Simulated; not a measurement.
Run report: Cd, band-structure calculation

- system: Cd (P6₃/mmc, 2 atoms in the cell)
- method: DFT, PBE, all-electron LAPW, scalar-relativistic, no spin polarisation

The structure derives from an entry of the Crystallography Open Database. It belongs to a series of runs on one base structure; here: equal xx and yy strain of -2 %. Figures and captions count atoms from 1; the log counts them from 0 in places.

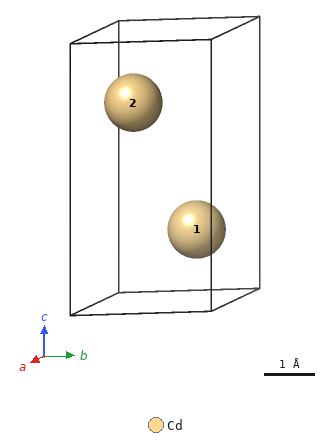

*The structure (ball-and-stick view of the cell of the calculation, seen slightly off an axis; atoms are numbered from 1 in the order of the input).*

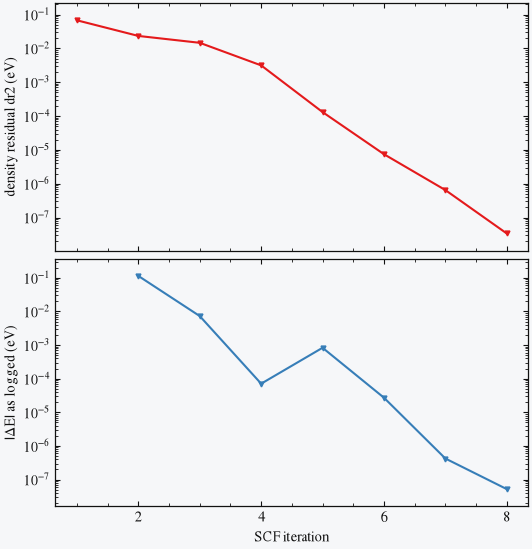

*Convergence of the self-consistent field: density residual dr2 and size of the energy change against the SCF iteration.*

The residual falls at every step.

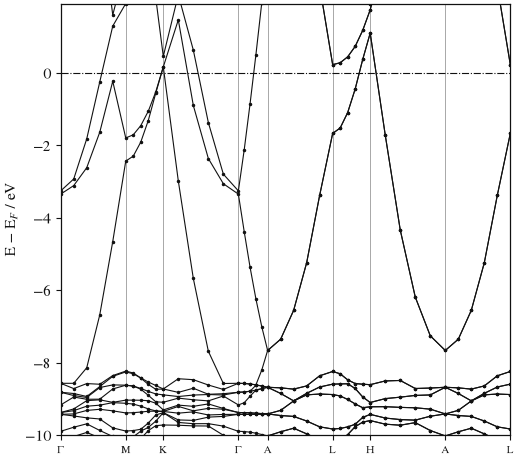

*Band structure along Γ–M–K–Γ–A–L–H–A–L, with energies from the Fermi level.*

Bands cross the Fermi level: a metal at this level of theory.

These pictures come from the run below.

**The input**
```yaml
crystal:
  lattice:
    - [2.9192950579, 0.0, 0.0]
    - [-1.4596475289, 2.5281836813, 0.0]
    - [0.0, 0.0, 5.61765]
  atoms:
    - { symbol: Cd, position: [0.3333333333, 0.6666666667, 0.25] }
    - { symbol: Cd, position: [0.6666666667, 0.3333333333, 0.75] }
kpoints:
  mp_grid: { grid: [14, 14, 7] }
  band_path:
    path:
      - [0.0, 0.0, 0.0]
      - [0.5, 0.0, 0.0]
      - [0.3333333333, 0.3333333333, 0.0]
      - [0.0, 0.0, 0.0]
      - [0.0, 0.0, 0.5]
      - [0.5, 0.0, 0.5]
      - [0.3333333333, 0.3333333333, 0.5]
      - [0.0, 0.0, 0.5]
      - [0.5, 0.0, 0.5]
    npoints: 5
scf:
  occupations: { method: fermi_dirac, width: 0.05 }
hamiltonian:
  xc: pbe
  pseudopotentials: { kind: all_electron, lapw: { basis_error: 0.00025 } }
output:
  forces: true
  stress: true
  eigenvalues: true
```

Launch command:
```bash
dft run input.yaml --threads 1 --pin off --max-ram 3072MiB --backend cpu --events-out ev --progress --plain --runs-dir out
```

**Output**
```
LAPW: plane waves up to 8.429 Å⁻¹, error target 2.5e-4 eV per atom; small_component_spin mean_spin; Cd in spheres of 1.460 Å, 20 of its electrons in bands, Dirac shells [] (how accurate: hamiltonian.pseudopotentials.lapw.basis_error, Limitations)
Engine: dft, x86_64-unknown-linux-gnu
Pseudopotentials: kind: all_electron
Pseudopotential: Cd, LAPW, valence charge 20, lapw/all_electron/scalar/gaussian/Cd, Koelling and Harmon's equation, gaussian nucleus
Functional definition: PBE
  parameter kappa = 0.804
  parameter beta = 0.06672455060314922
  exchange = pbe_x(kappa = kappa, mu = beta*pi^2/3)
  correlation = pbe_c(beta = beta)
Crystal: 2 atoms, lattice volume = 41.461 Å³
Basis set: ecut = 270.66267217153126 eV, 411 PW (Γ), exchange–correlation at level 2
Bands: 24, of which v1, the nominal top of the filled ones, is band 20 counted from 1 (19 counted from 0)
Symmetry: 24 space group operations
Space group: P63/mmc (ITA 194), of the structure as read, at distance tolerance 3.5e-5 Å
k-points: 96 of 1372
Non-local potential: Cd, projectors of the file, none
Initial density: superposition of atomic densities (chi_scale 0.1, normalization cell)
Initial wavefunctions: plane waves of lowest kinetic energy (no species holds an atomic orbital)
Functional: x = pbe(κ = 0.804, μ = 0.2195149727645171), c = pbe(β = 0.06672455060314922)
iter 1 solved again at ethr=1.68e-4 eV; its pass at ethr=1.00e-1 eV (dr2=6.72e-2 eV) is discarded
SCF iter   1: F=—  HF=-304470.918641 eV  |F-HF|=—  |Δ(HF+E_count)|=         —  Δρ=1.48e-2  dr2=6.75e-2  ethr=1.68e-4  ⟨swp⟩=3.0  Hψ=15696  notcnv=0
preconditioner: auto → Kerker (q_TF=auto, 2.712 Å⁻¹)  [metal: Δε(μ)=0.031 eV  Ē_g=13.166 eV  σ=0.050 eV  W_gap=0.16  n_scr=10 (ndim 8)  ℏωp=28.3 eV  f_vac=0.000  D(μ)=0.90/eV (n_scr^D=2)]
SCF iter   2: F=—  HF=-304470.804614 eV  |F-HF|=—  |Δ(HF+E_count)|=   1.14e-1  Δρ=7.79e-3  dr2=2.33e-2  ethr=1.68e-4  ⟨swp⟩=2.1  Hψ=7011  notcnv=0
SCF iter   3: F=—  HF=-304470.797319 eV  |F-HF|=—  |Δ(HF+E_count)|=   7.29e-3  Δρ=6.01e-3  dr2=1.46e-2  ethr=5.81e-5  ⟨swp⟩=2.0  Hψ=6642  notcnv=0
SCF iter   4: F=—  HF=-304470.797248 eV  |F-HF|=—  |Δ(HF+E_count)|=   7.11e-5  Δρ=2.55e-3  dr2=3.14e-3  ethr=3.64e-5  ⟨swp⟩=2.0  Hψ=6642  notcnv=0
iter 5 solved again at ethr=3.29e-7 eV; its pass at ethr=7.86e-6 eV (dr2=1.31e-4 eV) is discarded
SCF iter   5: F=—  HF=-304470.798081 eV  |F-HF|=—  |Δ(HF+E_count)|=   8.32e-4  Δρ=5.04e-4  dr2=1.31e-4  ethr=3.29e-7  ⟨swp⟩=2.0  Hψ=11386  notcnv=0
SCF iter   6: F=—  HF=-304470.798108 eV  |F-HF|=—  |Δ(HF+E_count)|=   2.72e-5  Δρ=1.30e-4  dr2=7.45e-6  ethr=3.28e-7  ⟨swp⟩=2.0  Hψ=6643  notcnv=0
SCF iter   7: F=—  HF=-304470.798108 eV  |F-HF|=—  |Δ(HF+E_count)|=   4.23e-7  Δρ=3.15e-5  dr2=6.49e-7  ethr=1.86e-8  ⟨swp⟩=2.0  Hψ=6642  notcnv=0
SCF iter   8: F=-304470.798108 eV  HF=-304470.798108 eV  |F-HF|=2.33e-10  |Δ(HF+E_count)|=   5.20e-8  Δρ=8.53e-6  dr2=3.38e-8  ethr=1.62e-9  ⟨swp⟩=2.0  Hψ=6642  notcnv=0
SCF 1 converged in 8 iterations: F = -304470.798108 eV  dr2 = 3.38e-8
NSCF: frozen V_eff on 41 k-points
SCF converged after 8 iterations
Free energy (F): -304470.798108 eV
Harris-Foulkes:  -304470.798108 eV  (|F-HF|=2.33e-10)
Internal energy: -304470.791106 eV  (E = F + TS)
E sigma→0 (E₀):  -304470.794607 eV
Entropy (-TS):   -0.007002 eV (-3.501 meV/atom)
Fermi energy:    16.718691 eV
--- Per-component energies (eV) ---
  E_band       = -714.561313
  E_kinetic    = 318957.059828
  E_xc         = -8420.090552
  E_electrostatic = -615007.760382  (all electrons and nuclei)
  E_smearing   = -0.007002  (= −TS)
  E_closure    = 0.000000  (closes the sum)
  E_atoms      = -304469.393213  (free atoms, spherical and without spin; not in F)
  Σ components = -304470.798108   (vs F -304470.798108, Δ=0.00e0)
  Basis errors (estimates in eV, not in F): energy 7.1e-5 per atom: plane waves 6.5e-5 (3.4e-5 summed), levels above the bands 2.4e-51, relativity 1.1e-9, radial functions 6.1e-6, core shells 1.2e-7; eigenvalues (radial functions only) 1.9e-6; not estimated: angular momenta, meshes, grids; target (lapw.basis_error) 2.5e-4; muffin-tin radii Cd 1.460 Å
--- Forces (eV/Å), atoms counted from 1 ---
  atom   1  Cd    -0.00000000     0.00000000     0.00000000
  atom   2  Cd     0.00000000    -0.00000000    -0.00000000
  max |Σ_I F_I| component: 2.31e-18 eV/Å
--- Stress (GPa, compression-positive) ---
        7.439253       0.000000      -0.000000
        0.000000       7.439253       0.000000
       -0.000000       0.000000       3.797199
  P = ⅓ Tr σ = 6.2252 GPa (62.252 kbar)
--- Band table (eV; the first three rows and the last of 96) ---
  k-point 0: bands = ["-86.5384", "-86.5372", "-47.5968", "-47.5756", "-47.5510", "-47.5510", "-47.5489", "-47.5489", "6.5652", "6.8207", "7.2887", "7.2887", "7.3394", "7.3394", "7.5490", "7.8986", "7.8986", "8.1459", "8.1459", "13.3697", "13.4592", "26.7002", "30.6592", "31.4577"]
  k-point 1: bands = ["-86.5384", "-86.5373", "-47.5957", "-47.5767", "-47.5509", "-47.5509", "-47.5490", "-47.5490", "6.5777", "6.8082", "7.2882", "7.2882", "7.3345", "7.3345", "7.6724", "7.9140", "7.9140", "8.1362", "8.1362", "11.8970", "15.1297", "25.5868", "30.6776", "31.6919"]
  k-point 2: bands = ["-86.5382", "-86.5374", "-47.5928", "-47.5796", "-47.5506", "-47.5506", "-47.5493", "-47.5493", "6.6130", "6.7728", "7.2890", "7.2890", "7.3219", "7.3219", "7.9547", "7.9547", "8.0421", "8.1077", "8.1077", "10.5915", "17.0249", "23.4921", "30.7145", "31.3833"]
  k-point 95: bands = ["-86.5315", "-86.5315", "-47.6031", "-47.6027", "-47.5932", "-47.5926", "-47.5771", "-47.5768", "7.0811", "7.1102", "7.2435", "7.2559", "7.4209", "7.5155", "7.7084", "7.7090", "8.0977", "8.1233", "17.1570", "17.2703", "18.1417", "18.2952", "19.2702", "20.0016"]
```

**Key numbers**

- outcome: converged
- space group (tolerance 0.01 Å): P6₃/mmc (194)
- electrons in bands: 40
- free energy: −304470.7981 eV
- Fermi energy: 16.719 eV
- pressure: 6.23 GPa
- electronic character: metal
- largest force (length of the vector): under 0.001 eV/Å
- hardware: 1 thread of AMD EPYC (Zen 3), 24 GiB of memory available, shared host
- wall time: 21 s
- peak memory: 0.49 GiB

**Notes**

The cell is under a pressure of 6.2 GPa at this level, so it is not at its volume of zero pressure.
